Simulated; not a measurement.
Run report: WSeS, band-structure calculation (part 2 of 2)

Continued. System: WSeS (P-3m1, 6 atoms in the cell). Method: DFT, PBE0, plane waves, PAW, no spin polarisation; cutoff 420 eV, 6×6×2 k-mesh, fixed occupations. The structure derives from a Materials Project entry. The geometry comes from this level: r2scan-rvv10.

Geometry of the input (Å; fractional positions):
```
3.2334  0.0000  0.0000
-1.6167  2.8002  0.0000
0.0000  0.0000  12.8276
W  0.3333  0.6667  0.2598
W  0.6667  0.3333  0.7402
Se 0.3333  0.6667  0.8726
Se 0.6667  0.3333  0.1274
S  0.6667  0.3333  0.3790
S  0.3333  0.6667  0.6210
```

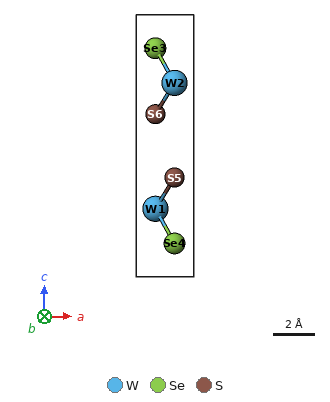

Figure 1. The input geometry (ball-and-stick view of the cell of the calculation, along the b axis; atoms are numbered from 1 in the order of the input). An atom can appear more than once, as a periodic image.

### File bands.tsv, continued
```
# largest_residual_norms_ev = 1.773e-5 1.897e-5 1.830e-4 1.809e-4 2.135e-4 2.146e-4 1.565e-4 1.590e-4 1.736e-4 1.737e-4 1.655e-4 1.768e-4 7.278e-5 7.129e-5 7.728e-5 7.741e-5 7.849e-5 7.877e-5 2.450e-4 2.403e-4 3.468e-4 3.093e-4 6.004e-4 6.978e-4 7.584e-4 6.516e-4 7.452e-4 6.237e-4 8.712e-4 1.041e-3 1.046e-3 9.367e-4 1.169e-3 1.076e-3 1.032e-3 9.146e-4 1.063e-3 1.065e-3 9.867e-4 1.596e-3 1.387e-3
0.000000	-78.505506	-78.505495	-52.119842	-52.119842	-52.119811	-52.119811	-52.081359	-52.081359	-52.081137	-52.081137	-52.066757	-52.066523	-41.401790	-41.401690	-41.212599	-41.212599	-41.212522	-41.212522	-17.265132	-17.048091	-15.686036	-15.297473	-8.337377	-7.280527	-4.314332	-3.839695	-3.839695	-3.820619	-3.820619	-2.145835	-2.145835	-2.099300	-2.099300	-1.914515	-1.224749	0.000000	3.692282	3.692282	3.740016	3.740016	3.886876
1.121904	-78.487571	-78.487571	-52.119927	-52.119879	-52.113989	-52.113987	-52.083716	-52.083571	-52.082285	-52.082019	-52.063798	-52.063706	-41.572785	-41.572568	-41.332038	-41.331750	-41.297746	-41.297677	-14.869091	-14.770489	-14.597015	-14.505612	-8.107385	-7.844054	-6.653762	-6.455989	-5.941476	-5.266883	-4.424803	-4.338615	-3.269762	-3.119012	-2.006697	-1.894882	-1.812894	-1.704471	3.404556	3.447429	3.662491	3.891010	4.411926
1.769635	-78.485314	-78.485314	-52.116977	-52.116977	-52.116099	-52.116068	-52.083568	-52.083252	-52.082795	-52.082795	-52.063518	-52.063518	-41.473473	-41.473473	-41.452526	-41.452509	-41.323185	-41.323185	-14.479325	-14.479325	-14.353387	-14.353387	-7.080845	-6.919100	-6.775439	-6.775439	-5.828730	-5.596052	-5.062452	-5.062452	-4.590384	-4.590384	-3.289629	-3.289629	-0.738745	-0.519520	2.253448	2.253448	3.325844	4.538058	4.574017
3.088045	-78.505499	-78.505498	-52.119843	-52.119843	-52.119810	-52.119810	-52.081362	-52.081362	-52.081137	-52.081137	-52.066761	-52.066524	-41.401800	-41.401687	-41.212567	-41.212567	-41.212556	-41.212556	-17.197484	-17.136161	-15.510413	-15.457972	-7.902325	-7.861335	-3.837771	-3.837771	-3.822673	-3.822673	-3.572336	-2.971201	-2.125475	-2.125475	-2.119730	-2.119730	-0.622952	-0.137798	3.685198	3.685198	3.740046	3.740046	3.945159
4.209949	-78.487571	-78.487567	-52.119926	-52.119880	-52.113990	-52.113987	-52.083715	-52.083572	-52.082286	-52.082017	-52.063801	-52.063706	-41.572694	-41.572668	-41.331883	-41.331876	-41.297718	-41.297704	-14.831538	-14.824659	-14.544375	-14.541620	-7.992069	-7.972126	-6.671587	-6.524903	-5.666142	-5.432234	-4.400597	-4.365037	-3.223979	-3.204931	-1.931635	-1.887557	-1.840757	-1.736083	3.423850	3.423986	3.788114	3.829231	4.537146
4.857680	-78.485314	-78.485314	-52.116979	-52.116979	-52.116100	-52.116070	-52.083567	-52.083254	-52.082796	-52.082796	-52.063515	-52.063515	-41.473490	-41.473490	-41.452527	-41.452512	-41.323160	-41.323160	-14.479272	-14.479272	-14.353455	-14.353455	-7.009327	-7.004432	-6.759524	-6.759524	-5.713013	-5.698024	-5.252597	-5.252597	-4.285318	-4.285318	-3.431965	-3.431965	-0.675938	-0.599253	2.252207	2.252207	3.784000	3.905977	4.667605
5.512457	-78.493317	-78.493307	-52.119368	-52.119342	-52.116347	-52.116331	-52.082805	-52.082793	-52.082025	-52.081886	-52.064773	-52.064619	-41.438558	-41.438480	-41.354760	-41.354530	-41.292158	-41.292070	-15.828432	-15.637091	-15.017365	-14.768002	-6.896342	-6.408487	-6.035854	-5.659757	-5.363334	-5.111920	-4.864892	-4.228734	-3.239825	-3.204976	-2.488417	-2.243345	-1.549406	-1.526515	2.042936	2.957589	3.291138	3.534688	3.724023
```

### File rho_z.tsv
```
# z_ang	rho[e/angstrom^3]
# format = dft-planar-average/11
# lattice	3.233431189	0.000000000	0.000000000
# lattice	-1.616715595	2.800233551	0.000000000
# lattice	0.000000000	0.000000000	12.827579930
# sites	6
# site	74	-0.000000000	1.866822368	3.332335213
# site	74	1.616715595	0.933411184	9.495244717
# site	34	-0.000000000	1.866822368	11.193822353
# site	34	1.616715595	0.933411184	1.633757577
# site	16	1.616715595	0.933411184	4.862239614
# site	16	-0.000000000	1.866822368	7.965340316
0.000000	4.290720e-2
0.142529	4.679706e-2
0.285057	5.941245e-2
0.427586	8.209565e-2
0.570115	1.177114e-1
0.712643	1.683997e-1
0.855172	2.376790e-1
0.997701	3.506590e-1
1.140229	5.691437e-1
1.282758	9.829191e-1
1.425287	1.590493e0
1.567815	2.096926e0
1.710344	2.092290e0
1.852873	1.595803e0
1.995401	1.028380e0
2.137930	6.673189e-1
2.280459	5.058910e-1
2.422987	4.664700e-1
2.565516	5.135194e-1
2.708045	6.396321e-1
2.850573	8.239265e-1
2.993102	1.005523e0
3.135631	1.125196e0
3.278159	1.173746e0
3.420688	1.170861e0
3.563217	1.113291e0
3.705745	9.835820e-1
3.848274	8.055462e-1
3.990803	6.436211e-1
4.133331	5.471030e-1
4.275860	5.138553e-1
4.418389	5.070824e-1
4.560917	4.927699e-1
4.703446	4.649760e-1
4.845975	4.354501e-1
4.988503	4.144066e-1
5.131032	3.967801e-1
5.273561	3.668859e-1
5.416089	3.151439e-1
5.558618	2.476626e-1
5.701147	1.800140e-1
5.843675	1.243947e-1
5.986204	8.492617e-2
6.128733	5.963714e-2
6.271261	4.591404e-2
6.413790	4.147912e-2
6.556319	4.591404e-2
6.698847	5.963714e-2
6.841376	8.492617e-2
6.983905	1.243947e-1
7.126433	1.800140e-1
7.268962	2.476626e-1
7.411491	3.151439e-1
7.554019	3.668859e-1
7.696548	3.967801e-1
7.839077	4.144066e-1
7.981605	4.354501e-1
8.124134	4.649760e-1
8.266663	4.927699e-1
8.409191	5.070824e-1
8.551720	5.138553e-1
8.694249	5.471030e-1
8.836777	6.436211e-1
8.979306	8.055462e-1
9.121835	9.835820e-1
9.264363	1.113291e0
9.406892	1.170861e0
9.549421	1.173746e0
9.691949	1.125196e0
9.834478	1.005523e0
9.977007	8.239265e-1
10.119535	6.396321e-1
10.262064	5.135194e-1
10.404593	4.664700e-1
10.547121	5.058910e-1
10.689650	6.673189e-1
10.832179	1.028380e0
10.974707	1.595803e0
11.117236	2.092290e0
11.259765	2.096926e0
11.402293	1.590493e0
11.544822	9.829191e-1
11.687351	5.691437e-1
11.829879	3.506590e-1
11.972408	2.376790e-1
12.114937	1.683997e-1
12.257465	1.177114e-1
12.399994	8.209565e-2
12.542523	5.941245e-2
12.685051	4.679706e-2
```

### File v_z.tsv
```
# z_ang	v_es[eV]	v_tot[eV]
# format = dft-planar-average/11
# xc	pbe0
# density_cutoff_ev	1680
# datasets	W=:simpson_from_first_knot:soft:fock:shift=0	Se=:simpson_from_first_knot:soft:fock:shift=0	S=:simpson_from_first_knot:soft:fock:shift=0
# lattice	3.233431189	0.000000000	0.000000000
# lattice	-1.616715595	2.800233551	0.000000000
# lattice	0.000000000	0.000000000	12.827579930
# sites	6
# site	74	-0.000000000	1.866822368	3.332335213
# site	74	1.616715595	0.933411184	9.495244717
# site	34	-0.000000000	1.866822368	11.193822353
# site	34	1.616715595	0.933411184	1.633757577
# site	16	1.616715595	0.933411184	4.862239614
# site	16	-0.000000000	1.866822368	7.965340316
0.000000	1.592281e1	1.151257e1
0.142529	1.584032e1	1.132891e1
0.285057	1.558814e1	1.077412e1
0.427586	1.510926e1	9.885179e0
0.570115	1.431199e1	8.562481e0
0.712643	1.290197e1	6.485443e0
0.855172	1.092398e1	3.811445e0
0.997701	9.096249e0	1.323085e0
1.140229	7.884541e0	-5.173691e-1
1.282758	7.184413e0	-1.810498e0
1.425287	6.775742e0	-2.710580e0
1.567815	6.531232e0	-3.288335e0
1.710344	6.372329e0	-3.597248e0
1.852873	6.230995e0	-3.717818e0
1.995401	6.070989e0	-3.731042e0
2.137930	5.898162e0	-3.712582e0
2.280459	5.804415e0	-3.667289e0
2.422987	5.591860e0	-3.861876e0
2.565516	4.608069e0	-4.989614e0
2.708045	2.494353e0	-7.443249e0
2.850573	-1.936790e-1	-1.061282e1
2.993102	-2.682625e0	-1.358877e1
3.135631	-4.522144e0	-1.581156e1
3.278159	-5.431318e0	-1.692675e1
3.420688	-5.297162e0	-1.677938e1
3.563217	-4.142670e0	-1.542352e1
3.705745	-2.150589e0	-1.308077e1
3.848274	3.415218e-1	-1.015034e1
3.990803	2.759300e0	-7.323166e0
4.133331	4.318950e0	-5.493113e0
4.275860	4.652761e0	-5.031300e0
4.418389	4.237808e0	-5.452561e0
4.560917	3.880776e0	-5.933532e0
4.703446	3.852081e0	-6.039269e0
4.845975	4.067755e0	-5.725297e0
4.988503	4.540424e0	-4.940370e0
5.131032	5.407800e0	-3.567853e0
5.273561	6.925471e0	-1.442879e0
5.416089	9.182924e0	1.425610e0
5.558618	1.172778e1	4.618828e0
5.701147	1.381442e1	7.421325e0
5.843675	1.513687e1	9.441044e0
5.986204	1.592436e1	1.077186e1
6.128733	1.639838e1	1.170514e1
6.271261	1.664600e1	1.231630e1
6.413790	1.672501e1	1.250958e1
6.556319	1.664600e1	1.231630e1
6.698847	1.639838e1	1.170514e1
6.841376	1.592436e1	1.077186e1
6.983905	1.513687e1	9.441044e0
7.126433	1.381442e1	7.421325e0
7.268962	1.172778e1	4.618828e0
7.411491	9.182924e0	1.425610e0
7.554019	6.925471e0	-1.442879e0
7.696548	5.407800e0	-3.567853e0
7.839077	4.540424e0	-4.940370e0
7.981605	4.067755e0	-5.725297e0
8.124134	3.852081e0	-6.039269e0
8.266663	3.880776e0	-5.933532e0
8.409191	4.237808e0	-5.452561e0
8.551720	4.652761e0	-5.031300e0
8.694249	4.318950e0	-5.493113e0
8.836777	2.759300e0	-7.323166e0
8.979306	3.415218e-1	-1.015034e1
9.121835	-2.150589e0	-1.308077e1
9.264363	-4.142670e0	-1.542352e1
9.406892	-5.297162e0	-1.677938e1
9.549421	-5.431318e0	-1.692675e1
9.691949	-4.522144e0	-1.581156e1
9.834478	-2.682625e0	-1.358877e1
9.977007	-1.936790e-1	-1.061282e1
10.119535	2.494353e0	-7.443249e0
10.262064	4.608069e0	-4.989614e0
10.404593	5.591860e0	-3.861876e0
10.547121	5.804415e0	-3.667289e0
10.689650	5.898162e0	-3.712582e0
10.832179	6.070989e0	-3.731042e0
10.974707	6.230995e0	-3.717818e0
11.117236	6.372329e0	-3.597248e0
11.259765	6.531232e0	-3.288335e0
11.402293	6.775742e0	-2.710580e0
11.544822	7.184413e0	-1.810498e0
11.687351	7.884541e0	-5.173691e-1
11.829879	9.096249e0	1.323085e0
11.972408	1.092398e1	3.811445e0
12.114937	1.290197e1	6.485443e0
12.257465	1.431199e1	8.562481e0
12.399994	1.510926e1	9.885179e0
12.542523	1.558814e1	1.077412e1
12.685051	1.584032e1	1.132891e1
```

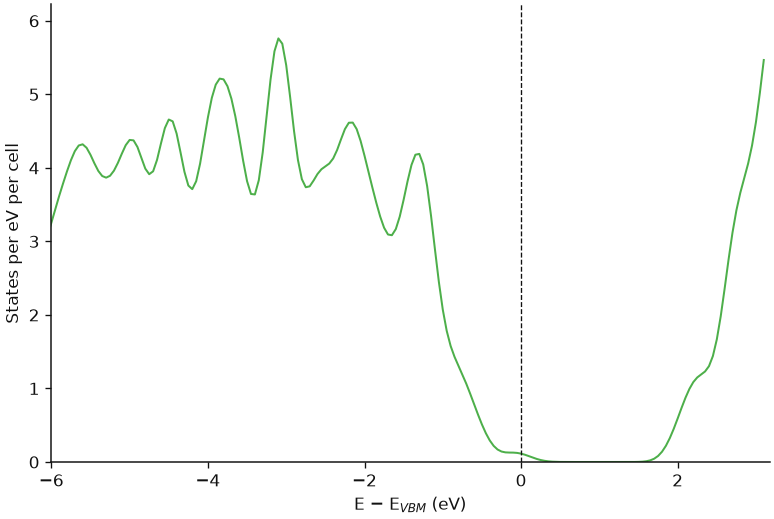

Figure 2. Density of states (the curve is built from the levels of the k mesh with Gaussians 0.4 eV wide, which also blur the band edges), with energies from the valence-band top. There is a gap of 2.06 eV on the k-point mesh. Small ripples come from the finite k-point mesh.

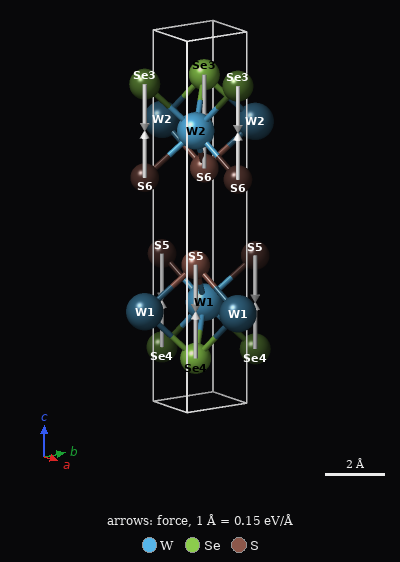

Figure 3. Forces on the atoms as white arrows (ball-and-stick view of the cell of the calculation, seen slightly off an axis; neighbours outside the cell are drawn fainter; atoms are numbered from 1 in the order of the input); the smallest are left out. The largest act on S5, S6 (0.25 eV/Å); Se3, Se4 (0.25 eV/Å). The geometry is not a stationary point of this energy.

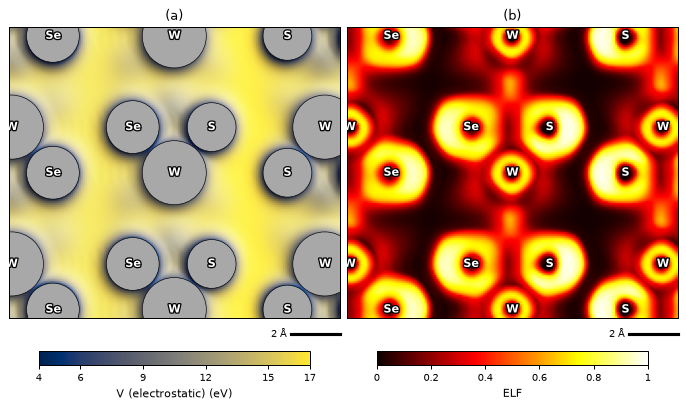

Figure 4. (a) electrostatic potential (local pseudopotential plus Hartree) felt by an electron; (b) electron localisation function on the (110) plane of the conventional cell. Grey discs, where drawn, cover atomic cores. The section cuts through W, Se and S sites. W–S (2.41 Å): the ELF is about 0.50 at the midpoint. W–Se (2.52 Å): the ELF is about 0.55 at the midpoint. The ELF has a maximum of about 0.55 in the space between the atoms. The strong features right at W lie inside the PAW spheres (semicore, d or f shells) and say nothing about bonding. Outside the cores the potential energy rises away from the atoms and is highest about 1.9 Å from the nearest atoms; outside the discs it spans about 12 eV, and its zero is arbitrary. In a PAW calculation such maps are meaningful between the atoms, not at the nuclei.

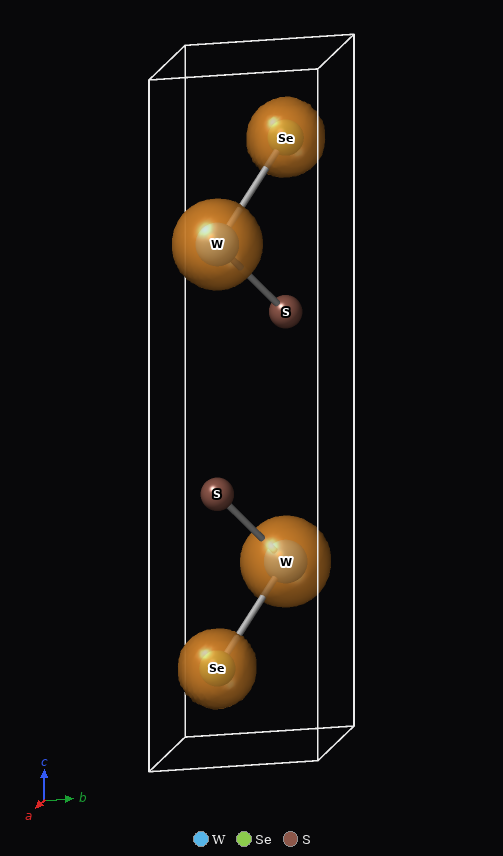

Figure 5. Isosurface of the valence pseudo-density at 1.5 e/Å³ (orange), seen slightly off an axis. Sticks mark near contacts. The outline is the cell set on symmetry axes. At this value the density breaks into separate islands; it holds about 50 % of the electrons treated as valence (semicore included). It is pinched off along the W–S (2.41 Å) and W–Se (2.52 Å) contacts. On the grid the lowest density along these lines, outside the cores, is 0.63 e/Å³ (W–S, 2.41 Å) and 0.57 e/Å³ (W–Se, 2.52 Å).

The PBE0 single point behind this (6 atoms in its input) took 85 s of wall time on 4 threads of Arm Neoverse V2, with a peak memory of 2.4 GiB. Launch command: `dft run input.yaml --threads 4 --pin off --max-ram 5529MiB --backend cpu --events-out ev --progress --plain --runs-dir out`. The host was shared, and the program was a development build.
